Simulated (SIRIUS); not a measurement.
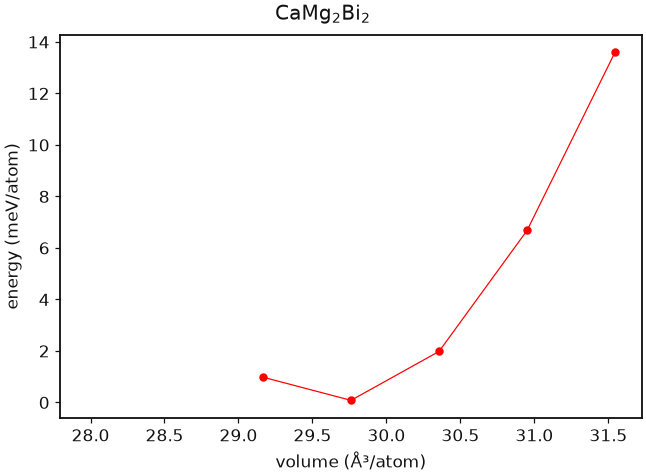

Plotted: energy against volume for CaMg₂Bi₂, space group P-3m1 (No. 164).

Cell as given: a = 4.730 Å, b = 4.730 Å, c = 7.680 Å, α = 90.00°, β = 90.00°, γ = 120.00°; 5 atoms.

Method: all-electron LAPW DFT, no spin polarisation; energies at scaled volumes of the given cell, shape and fractions fixed, counted from the fit's minimum, third-order Birch-Murnaghan fit (SIRIUS 7.12.0). Level: PBEsol.

```
         setting                                                              value
          k mesh                                                              7×7×4
     occupations                                                        Fermi–Dirac
  smearing width                                                            0.05 eV
      potentials                                               all electron FP LAPW
program settings  basis apw+lo standard, gk cutoff 3.41 1/bohr, pw cutoff 20 1/bohr
```

The points at volume 27.98 Å³/atom and 28.57 Å³/atom are left out of the plot. What values does the calculation give there?

| volume (Å³/atom) | energy (meV/atom) |
| --- | --- |
| 27.98 | 12.70 |
| 28.57 | 5.07 |

Note: spin-orbit coupling left out, heavy elements; shape and atomic fractions are frozen while scaling, which makes layered, chain and framework solids too stiff.

Time and hardware: the PBEsol equation of state behind this (5 atoms in its input) took 34 min of wall time on 2 threads of Arm Neoverse V2. The host was shared with other jobs.
